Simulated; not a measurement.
**WTe₂: geometry relaxation (part 1 of 2)**

The run: geometry relaxation of WTe₂ (slab, 6 atoms in the cell). Method and program: DFT PBE+D3(BJ), scalar-relativistic, plane waves, PAW, no spin polarisation.

The structure derives from an entry of the Crystallography Open Database. It belongs to a series of runs on one base structure; here: biaxial strain +0.020, atoms relaxed.

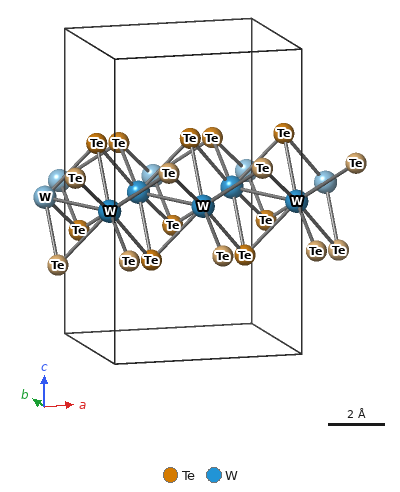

The starting structure (ball-and-stick view of the 2 × 1 repeat of the cell, with the vacuum cut short, seen slightly off an axis; neighbours outside the cell are drawn fainter). An atom can appear more than once, as a periodic image. Near neighbours in the periodic cell (some may lie outside the picture): Te has 3 W at 2.74 to 2.86 Å; W has 6 Te at 2.74 to 2.86 Å and 2 W at 2.89 Å.

Input:
```yaml
crystal:
  lattice:
    - [3.5214619584, 0.0, 0.0]
    - [0.0, 6.3894732346, 0.0]
    - [0.0, 0.0, 34.3851623745]
  atoms:
    - { symbol: Te, position: [0.5, 0.2023123784, 0.4389522668] }
    - { symbol: Te, position: [0.0, 0.7103949261, 0.4567921505] }
    - { symbol: W, position: [0.0, 0.103006369, 0.4970045968] }
    - { symbol: W, position: [0.5, 0.4597074057, 0.5029555638] }
    - { symbol: Te, position: [0.5, 0.8523209758, 0.5431724756] }
    - { symbol: Te, position: [0.0, 0.3603961322, 0.5610082043] }
  periodic: [true, true, false]
basis:
  ecutwfc: 420
kpoints:
  mp_grid: { grid: [10, 6, 1] }
  band_path:
    path:
      - [0, 0, 0]
      - [0.5, 0, 0]
      - [0.5, 0.5, 0]
      - [0, 0.5, 0]
      - [0, 0, 0]
      - [0.5, 0.5, 0]
    npoints: 8
hamiltonian:
  xc: pbe
  dispersion: d3bj
scf:
  occupations: { method: gaussian, width: 0.1 }
output:
  forces: true
  stress: true
  eigenvalues: true
  write_density: true
  write_potential: true
  elf: true
  volumetric_format: npy
relax:
  adjacent_minimum: "off"
  f_tol: 0.01
  max_steps: 40
```

Run on 4 threads of Intel Xeon (Granite Rapids), 32 GiB of memory available, shared host.

Launched with:
```bash
dft run input.yaml --threads 4 --pin off --max-ram 10240MiB --backend cpu --events-out ev --progress --plain --runs-dir out
```

The program's output:
```
Warning: the atoms were moved onto the symmetric positions of the space group found under crystal.symmetry.tolerance 1.0e-5 (fractional; no operation is sought that the atoms, as they stand in a round, miss by more than twice it, and no atom is moved by as much as it), and the run uses the moved positions. Before a round's move an operation carried an atom to 1.01e-4 Å from where it should land, the largest such distance. Atom 1 (counting from 0) moved farthest, by 5.04e-5 Å; the longest move in fractions of the cell, of whichever atom, is 0.22 of the tolerance, in 1 round. To run the atoms as typed, lower crystal.symmetry.tolerance until the operations that they miss are no longer found, or set crystal.symmetry.detect: false (a key that needs symmetry detection or time reversal refuses this as the deck is read). The positions used, in the order of the run's atom list: position: [0.5, 0.20231448763333332, 0.43895290755]; position: [0.0, 0.7103933396833333, 0.45679071374999997]; position: [0.0, 0.10300584618333332, 0.4970053928]; position: [0.5, 0.45970688288333333, 0.5029563598]; position: [0.5, 0.8523193893833333, 0.54317103885]; position: [0.0, 0.3603982414333333, 0.5610088450499999];
Warning: output.stress: scf.convergence.dr2_threshold = 1e-7 eV (the SCF's general default) is looser than the 6e-10 eV advised for a printed stress (1e-10 eV for each atom of the cell: 6). What an SCF threshold leaves in a stress goes as its square root, and in the free energy as the threshold itself, and one threshold admits the most on a small cell: of the crystals measured, under no hybrid functional and no lock of the moments, on runs that ended without the residual-converged pass, on stresses that held no estimate of that error, the worst erred by over 100 MPa in a component at 1e-7 eV an atom and by under 5 at 1e-10. Every solve of this run answers to scf.convergence.dr2_threshold, and the tensor of one is reported: a single SCF on the reported geometry and on this run's grids (its basis.xc_grid and basis.ecutrho_ratio typed), with scf.convergence.dr2_threshold at 6e-10 eV or tighter, prints it and tightens no other solve. Else set scf.convergence.dr2_threshold to 6e-10 eV or tighter. The threshold is an SCF's pass mark: one that does not reach it within its budget of iterations ends unconverged, or closes short of it on a stop that the run arms, and scf.convergence.dr2_threshold's page says what that costs each kind of run
Engine: dft, x86_64-unknown-linux-gnu
Pseudopotentials: kind: paw
Pseudopotential: Te, paw, valence charge 16, recommended cutoff 420 eV (normal), Te.paw
Pseudopotential: W, paw, valence charge 14, recommended cutoff 420 eV (normal), W.paw
Functional definition: PBE
  parameter kappa = 0.804
  parameter beta = 0.06672455060314922
  exchange = pbe_x(kappa = kappa, mu = beta*pi^2/3)
  correlation = pbe_c(beta = beta)
Crystal: 6 atoms, lattice volume = 773.676 Å³
Basis set: ecut = 420 eV, 15069 PW (Γ), exchange–correlation on 48×90×480 points (8 copies of the dense FFT grid, shifted against one another)
Bands: 56, of which v1, the nominal top of the filled ones, is band 46 counted from 1 (45 counted from 0)
Symmetry: 4 space group operations
Space group: P21/m (ITA 11), of the structure as read, at distance tolerance 9.2e-5 Å
k-points: 24 of 60
Non-local potential: Te, projectors of the file, l = 0: 2, l = 1: 2, l = 2: 2, l = 3: 2
Non-local potential: W, projectors of the file, l = 0: 3, l = 1: 2, l = 2: 2, l = 3: 1
PAW form: soft (Blöchl's): semilocal exchange-correlation on the pseudo side does not see the compensation charge
PAW one-centre angular grid: Te, 590 points (default); XC on 64 Gauss nodes
PAW one-centre angular grid: W, 590 points (default); XC on 64 Gauss nodes
Initial density: superposition of atomic densities (neutral atoms: chi_scale 0, normalization atom), corrected by the library's trained network
Initial wavefunctions: pseudopotential atomic-orbital guess
Functional: x = pbe(κ = 0.804, μ = 0.2195149727645171), c = pbe(β = 0.06672455060314922)
SCF iter   1: F=—  HF=-48692.226672 eV  |F-HF|=—  |Δ(HF+E_count)|=         —  Δρ=1.96e-3  dr2=3.97e-2  ethr=1.77e-3  ⟨swp⟩=14.5  Hψ=8333  notcnv=0
preconditioner: auto → LDOS  [metal: Δε(μ)=0.044 eV  Ē_g=7.341 eV  σ=0.100 eV  W_gap=0.24  n_scr=68 (ndim 8)  ℏωp=8.0 eV  f_vac=0.773  D(μ)=0.98/eV (n_scr^D=4)  β→1.0]
SCF iter   2: F=—  HF=-48692.266002 eV  |F-HF|=—  |Δ(HF+E_count)|=   3.93e-2  Δρ=2.46e-3  dr2=2.66e-1  ethr=4.32e-5  ⟨swp⟩=4.4  Hψ=3817  notcnv=0  defer=71
SCF iter   3: F=—  HF=-48692.235856 eV  |F-HF|=—  |Δ(HF+E_count)|=   3.01e-2  Δρ=7.12e-4  dr2=1.87e-2  ethr=4.32e-5  ⟨swp⟩=3.1  Hψ=2699  notcnv=0  defer=71
SCF iter   4: F=—  HF=-48692.233466 eV  |F-HF|=—  |Δ(HF+E_count)|=   2.39e-3  Δρ=1.35e-4  dr2=4.50e-4  ethr=2.03e-5  ⟨swp⟩=2.6  Hψ=1781  notcnv=0  defer=71
SCF iter   5: F=—  HF=-48692.233297 eV  |F-HF|=—  |Δ(HF+E_count)|=   1.69e-4  Δρ=3.07e-5  dr2=1.60e-5  ethr=4.89e-7  ⟨swp⟩=3.9  Hψ=2817  notcnv=0  defer=56
iter 6 did not close the SCF: its close was put off until two iterations running show no level that it waits for move by more than its bar (scf_convergence_deferred on its scf_iter line)
SCF iter   6: F=-48692.233297 eV  HF=-48692.233297 eV  |F-HF|=1.43e-7  |Δ(HF+E_count)|=   3.59e-7  Δρ=7.57e-6  dr2=7.29e-7  ethr=2.72e-9  ⟨swp⟩=32.5  Hψ=18472  notcnv=0
iter 7 did not close the SCF: its close was put off until two iterations running show no level that it waits for move by more than its bar (scf_convergence_deferred on its scf_iter line)
SCF iter   7: F=-48692.233298 eV  HF=-48692.233298 eV  |F-HF|=1.76e-7  |Δ(HF+E_count)|=   4.06e-7  Δρ=2.26e-6  dr2=3.76e-8  ethr=7.92e-10  ⟨swp⟩=15.2  Hψ=13081  notcnv=0
SCF iter   8: F=-48692.233298 eV  HF=-48692.233298 eV  |F-HF|=3.37e-8  |Δ(HF+E_count)|=   1.55e-7  Δρ=7.40e-7  dr2=6.24e-9  ethr=4.09e-11  ⟨swp⟩=14.2  Hψ=11583  notcnv=0
SCF 1 converged in 8 iterations: F = -48692.233298 eV  dr2 = 6.24e-9
  greatest PAW one-centre occupation: 1.000 electrons in one spin orbital (limit 2), on the W atom at site 3 (counted from 0), in its partial waves of l = 0
relax step   1: F+E_penalty+E_count = -48692.23329785 eV  Δ(F+E_penalty+E_count) = +0.000e0 eV  max|allowed force component| = 3.923e-1 eV/Å  Δτ_max = 0.0000 Å  (8 SCF iters, dr2 threshold 2.50e-6 eV, accepted)
Initial density: handed on by an earlier stage of this run
Initial wavefunctions: those handed on with the density
iter 1 solved again at ethr=2.06e-4 eV; its pass at ethr=3.10e-3 eV (dr2=1.90e-1 eV) is discarded
SCF iter   1: F=—  HF=-48692.141993 eV  |F-HF|=—  |Δ(HF+E_count)|=         —  Δρ=3.52e-3  dr2=2.07e-1  ethr=2.06e-4  ⟨swp⟩=2.0  Hψ=5164  notcnv=0  defer=70
preconditioner: auto → LDOS  [insulator: Δε(μ)=0.139 eV  Ē_g=7.573 eV  σ=0.100 eV  W_gap=0.67  n_scr=68 (ndim 8)  ℏωp=8.0 eV  f_vac=0.776  D(μ)=0.78/eV (n_scr^D=4)  ε∞_Penn≈2.1  β→1.0]
SCF iter   2: F=—  HF=-48692.240031 eV  |F-HF|=—  |Δ(HF+E_count)|=   9.80e-2  Δρ=5.57e-3  dr2=9.54e-1  ethr=2.06e-4  ⟨swp⟩=4.0  Hψ=3146  notcnv=0  defer=70  recentre
SCF iter   3: F=—  HF=-48692.118018 eV  |F-HF|=—  |Δ(HF+E_count)|=   1.22e-1  Δρ=1.56e-3  dr2=5.03e-2  ethr=2.06e-4  ⟨swp⟩=4.4  Hψ=3078  notcnv=0  defer=75
SCF iter   4: F=—  HF=-48692.112114 eV  |F-HF|=—  |Δ(HF+E_count)|=   5.90e-3  Δρ=3.20e-4  dr2=8.76e-4  ethr=5.46e-5  ⟨swp⟩=2.9  Hψ=1837  notcnv=0  defer=75
SCF iter   5: F=—  HF=-48692.111805 eV  |F-HF|=—  |Δ(HF+E_count)|=   3.09e-4  Δρ=9.81e-5  dr2=1.86e-4  ethr=9.52e-7  ⟨swp⟩=4.1  Hψ=2678  notcnv=0  defer=78
SCF iter   6: F=—  HF=-48692.111787 eV  |F-HF|=—  |Δ(HF+E_count)|=   1.85e-5  Δρ=2.86e-5  dr2=1.22e-5  ethr=2.02e-7  ⟨swp⟩=3.0  Hψ=1992  notcnv=0  defer=78
SCF iter   7: F=-48692.111788 eV  HF=-48692.111787 eV  |F-HF|=6.31e-7  |Δ(HF+E_count)|=   5.95e-7  Δρ=7.63e-6  dr2=6.20e-7  ethr=1.05e-8  ⟨swp⟩=35.0  Hψ=18468  notcnv=0
SCF 2 converged in 7 iterations: F = -48692.111788 eV  dr2 = 6.20e-7
  Residual-converged pass: ⟨swp⟩=1.0  Hψ=1441  notcnv=0  max |occ|·‖R‖ = 7.1e-9 eV (tolerance 1.0e-8 eV)  dr2=6.20e-7  dr2_onsite=1.23e-8  max |Δocc| = 9.3e-11
  greatest PAW one-centre occupation: 0.999 electrons in one spin orbital (limit 2), on the W atom at site 3 (counted from 0), in its partial waves of l = 0
relax step   2: F+E_penalty+E_count = -48692.11178803 eV  Δ(F+E_penalty+E_count) = +1.215e-1 eV  max|allowed force component| = 1.047e0 eV/Å  Δτ_max = 0.1240 Å  (7 SCF iters, dr2 threshold 9.62e-6 eV, rejected (line search))
SCF iter   1: F=—  HF=-48692.271274 eV  |F-HF|=—  |Δ(HF+E_count)|=         —  Δρ=2.64e-3  dr2=1.20e-1  ethr=1.21e-3  ⟨swp⟩=4.4  Hψ=2900  notcnv=0  defer=73
preconditioner: auto → LDOS  [metal: Δε(μ)=0.067 eV  Ē_g=7.446 eV  σ=0.100 eV  W_gap=0.34  n_scr=68 (ndim 8)  ℏωp=8.0 eV  f_vac=0.771  D(μ)=0.97/eV (n_scr^D=4)  β→1.0]
SCF iter   2: F=—  HF=-48692.317552 eV  |F-HF|=—  |Δ(HF+E_count)|=   4.63e-2  Δρ=4.04e-3  dr2=5.09e-1  ethr=1.31e-4  ⟨swp⟩=4.9  Hψ=3780  notcnv=0  defer=71  recentre
SCF iter   3: F=—  HF=-48692.257039 eV  |F-HF|=—  |Δ(HF+E_count)|=   6.05e-2  Δρ=1.19e-3  dr2=3.04e-2  ethr=1.31e-4  ⟨swp⟩=3.6  Hψ=2746  notcnv=0  defer=71
SCF iter   4: F=—  HF=-48692.253745 eV  |F-HF|=—  |Δ(HF+E_count)|=   3.29e-3  Δρ=2.10e-4  dr2=3.64e-4  ethr=3.31e-5  ⟨swp⟩=2.9  Hψ=1792  notcnv=0  defer=71
SCF iter   5: F=—  HF=-48692.253574 eV  |F-HF|=—  |Δ(HF+E_count)|=   1.70e-4  Δρ=6.56e-5  dr2=1.27e-4  ethr=3.95e-7  ⟨swp⟩=4.0  Hψ=2418  notcnv=0  defer=71
SCF iter   6: F=—  HF=-48692.253560 eV  |F-HF|=—  |Δ(HF+E_count)|=   1.39e-5  Δρ=2.08e-5  dr2=9.76e-6  ethr=1.38e-7  ⟨swp⟩=2.5  Hψ=1903  notcnv=0  defer=71
SCF iter   7: F=—  HF=-48692.253523 eV  |F-HF|=—  |Δ(HF+E_count)|=   3.73e-5  Δρ=5.43e-6  dr2=2.59e-7  ethr=1.06e-8  ⟨swp⟩=3.2  Hψ=2291  notcnv=0  defer=71
iter 8 did not close the SCF: its close was put off until two iterations running show no level that it waits for move by more than its bar (scf_convergence_deferred on its scf_iter line)
SCF iter   8: F=-48692.253524 eV  HF=-48692.253523 eV  |F-HF|=1.13e-7  |Δ(HF+E_count)|=   2.60e-7  Δρ=1.92e-6  dr2=1.36e-8  ethr=1.09e-10  ⟨swp⟩=31.3  Hψ=15920  notcnv=0
iter 9 did not close the SCF: its close was put off until two iterations running show no level that it waits for move by more than its bar (scf_convergence_deferred on its scf_iter line)
SCF iter   9: F=-48692.253524 eV  HF=-48692.253524 eV  |F-HF|=1.92e-8  |Δ(HF+E_count)|=   9.66e-8  Δρ=5.31e-7  dr2=1.47e-9  ethr=1.47e-11  ⟨swp⟩=12.0  Hψ=10427  notcnv=0
SCF iter  10: F=-48692.253524 eV  HF=-48692.253524 eV  |F-HF|=2.70e-9  |Δ(HF+E_count)|=   1.68e-8  Δρ=1.13e-7  dr2=5.96e-11  ethr=1.60e-12  ⟨swp⟩=11.4  Hψ=10073  notcnv=0
SCF 3 converged in 10 iterations: F = -48692.253524 eV  dr2 = 5.96e-11
relax step   3: F+E_penalty+E_count = -48692.25352353 eV  Δ(F+E_penalty+E_count) = -2.023e-2 eV  max|allowed force component| = 2.583e-2 eV/Å  Δτ_max = 0.0323 Å  (10 SCF iters, accepted)
SCF iter   1: F=—  HF=-48692.253722 eV  |F-HF|=—  |Δ(HF+E_count)|=         —  Δρ=8.48e-5  dr2=5.36e-5  ethr=1.32e-6  ⟨swp⟩=2.0  Hψ=2168  notcnv=0  defer=24
preconditioner: auto → LDOS  [metal: Δε(μ)=0.066 eV  Ē_g=7.421 eV  σ=0.100 eV  W_gap=0.33  n_scr=68 (ndim 8)  ℏωp=8.0 eV  f_vac=0.772  D(μ)=0.94/eV (n_scr^D=4)  β→1.0]
SCF iter   2: F=—  HF=-48692.253690 eV  |F-HF|=—  |Δ(HF+E_count)|=   3.13e-5  Δρ=8.17e-5  dr2=1.82e-4  ethr=5.82e-8  ⟨swp⟩=3.6  Hψ=2977  notcnv=0  defer=25
SCF iter   3: F=—  HF=-48692.253674 eV  |F-HF|=—  |Δ(HF+E_count)|=   1.65e-5  Δρ=3.66e-5  dr2=5.99e-5  ethr=5.82e-8  ⟨swp⟩=3.5  Hψ=2938  notcnv=0  defer=25
SCF iter   4: F=—  HF=-48692.253667 eV  |F-HF|=—  |Δ(HF+E_count)|=   6.90e-6  Δρ=1.04e-5  dr2=2.36e-6  ethr=5.82e-8  ⟨swp⟩=2.8  Hψ=1661  notcnv=0  defer=25
SCF iter   5: F=—  HF=-48692.253666 eV  |F-HF|=—  |Δ(HF+E_count)|=   7.11e-7  Δρ=2.60e-6  dr2=2.83e-7  ethr=2.56e-9  ⟨swp⟩=3.7  Hψ=2379  notcnv=0  defer=25
SCF iter   6: F=-48692.253666 eV  HF=-48692.253666 eV  |F-HF|=1.18e-9  |Δ(HF+E_count)|=   3.10e-8  Δρ=5.77e-7  dr2=8.56e-9  ethr=1.09e-10  ⟨swp⟩=24.2  Hψ=14252  notcnv=0
SCF 4 converged in 6 iterations: F = -48692.253666 eV  dr2 = 8.56e-9
relax step   4: F+E_penalty+E_count = -48692.25366622 eV  Δ(F+E_penalty+E_count) = -1.427e-4 eV  max|allowed force component| = 6.296e-3 eV/Å  Δτ_max = 0.0028 Å  (6 SCF iters, accepted)
```

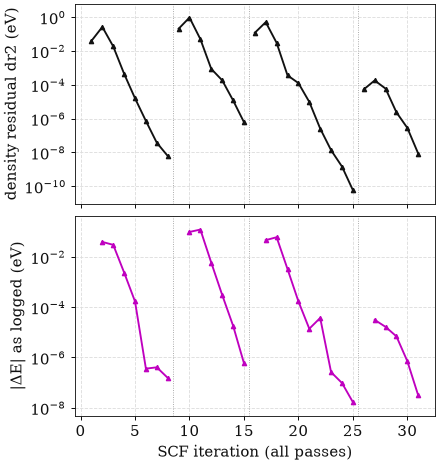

Convergence of the self-consistent field: density residual dr2 and size of the energy change against the SCF iteration. The dotted lines part the SCF passes of the relaxation: geometry steps, rejected trials and re-solves on a re-selected basis. The passes take 8, 7, 10 and 6 iterations.

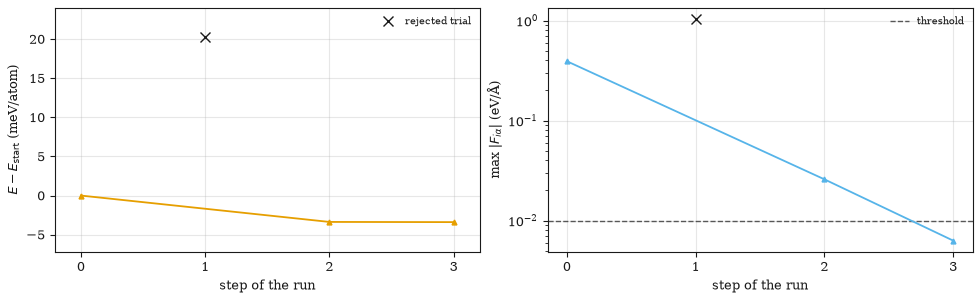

Progress of the relaxation, step by step (the first geometry is step 0 here and step 1 in the log).

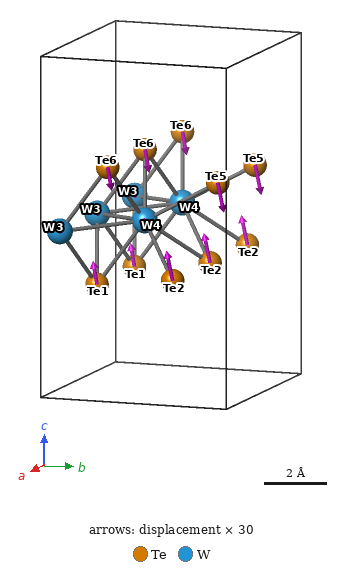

The starting structure with the displacements as pink arrows, magnified 30 times (ball-and-stick view of the 2 × 1 repeat of the cell, with the vacuum cut short, seen slightly off an axis). After 3 geometry steps the energy has fallen by 3.4 meV per atom. The largest force component goes from 0.39 to 0.0063 eV/Å. The line search rejected the trial step at point 1 (counted from 0) and went back. The largest moves, 0.033 Å, are those of Te2 and Te5. Largest moves by element: Te 0.033 Å, W 0.003 Å. The cell doesn't change. Among the contacts that change: Te1–W3 2.736 → 2.715 Å, Te2–W4 2.861 → 2.842 Å, Te1–W4 2.747 → 2.729 Å, Te2–W3 2.864 → 2.857 Å. (Atoms are counted from 1 in the order of the input.)

Cost: the PBE+D3(BJ) relaxation behind this (6 atoms in its input) took 62 s of wall time on 4 threads of Intel Xeon 6975P-C (Granite Rapids). The machine was shared, and the program was a development build.
